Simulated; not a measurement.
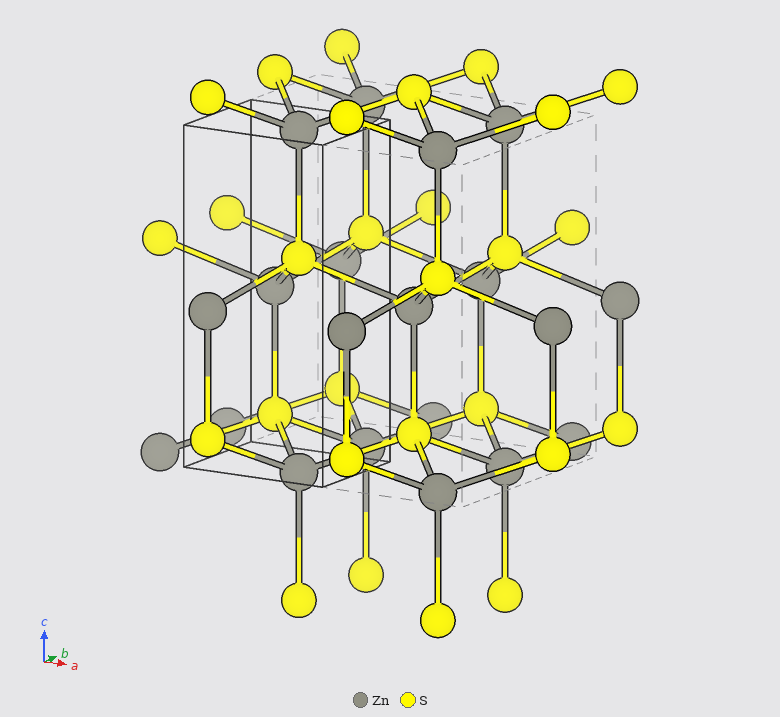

ZnS (space group P6_3mc, No. 186): the end point of a relaxation with the program, DFT PBE, scalar-relativistic, plane waves, PAW.

Bonds are taken as S–Zn below 2.7 Å; no other contact counts. Atoms with one bond or none are removed and atoms with two bonds are replaced by edges, until no such atom is left.

**What kind of net remains, and which atoms are its nodes?**

A uninodal 4-connected, three-periodic net: Zn and S are 4-connected nodes.

**Name the underlying net.**

It is the lon net, known from lonsdaleite, wurtzite and tridymite.

**Is the net interpenetrated?**

It is a single net, without interpenetration.

**Give the first four terms of the coordination sequence (nodes one, two, three … edges away).**

Zn and S: 4, 12, 25, 44.

The PBE cell relaxation behind this (8 atoms in its input) needed 78 s (wall time) on one thread of Arm Neoverse V2, with a peak memory of 0.58 GiB. The host was shared, and the program was a development build.
